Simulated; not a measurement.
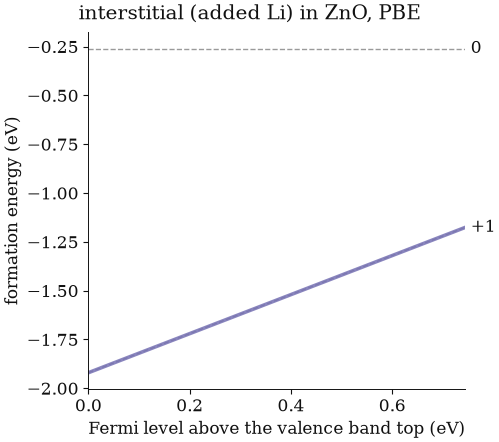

The plot gives the computed formation energy of each charge state against the Fermi level for interstitial (added Li) in ZnO. The thick line follows the lowest charge state; the axis spans the host's computed gap.

Starting cell:
```xyz
4
Lattice="3.2794 0.0000 0.0000 -1.6397 2.8400 0.0000 0.0000 0.0000 5.2932" Properties=species:S:1:pos:R:3 pbc="T T T"
Zn    1.6397    0.9467    2.6498
Zn    0.0000    1.8933    0.0032
O     1.6397    0.9467    4.6564
O     0.0000    1.8933    2.0098
```

Method: charge states of a point defect in a periodic supercell, each relaxed, energies over the elements' standard states with the Fermi level at the host's valence band top, point-charge and potential alignment terms added, no band filling term, levels over that top; plane waves with PAW datasets; energies extrapolated to zero smearing. Level: PBE, allowed.

- host atoms in supercell: 48
- wave cutoff: 420 eV
- k mesh: 2×2×2
- occupations: Gaussian
- smearing width: 0.01 eV
- k shift: (0, 0, 0) (mesh steps)
- start displacement: 0 Å
- defect kind: interstitial
- added element: Li
- defect place: (0, 0, 0.2083) (fraction of the host cell vector)
- host gap: 0.744 eV
- static dielectric xx yy zz: (10.55, 10.55, 11.59)

Q: At which Fermi levels does the stable charge change?

A: Of the charges run, +1 is the lowest at every Fermi level in the gap, so no transition level between them lies inside it.

Q: Which charge is stable in p-type, intrinsic and n-type conditions?

A: Of the charges run, the lowest is +1 at the valence band top, +1 at mid-gap and +1 at the conduction band bottom, 0.74 eV higher.

Q: What is the formation energy at mid-gap?

A: With the Fermi level at mid-gap the formation energy is −1.5 eV against the elements' standard states.

Caveats: bands overlap; charged cell in a neutralising background; coarse k mesh; narrow smearing for a metal; small supercell; starting moments lost; symmetry that the supercell leaves at the site kept.

Wall time of the runs: PBE single point (48 atoms), 20 s; PBE relaxation (2 runs, 49 atoms), 72 s to 5.4 min each. They ran on 4 threads of Arm Neoverse V1. Launch command: `dft run input.yaml --threads 4 --pin off --max-ram 8192MiB --backend cpu --events-out ev --progress --plain --runs-dir out`. The times give a sense of scale, and aren't a controlled comparison. The machines were shared with other jobs. The program was a development build.
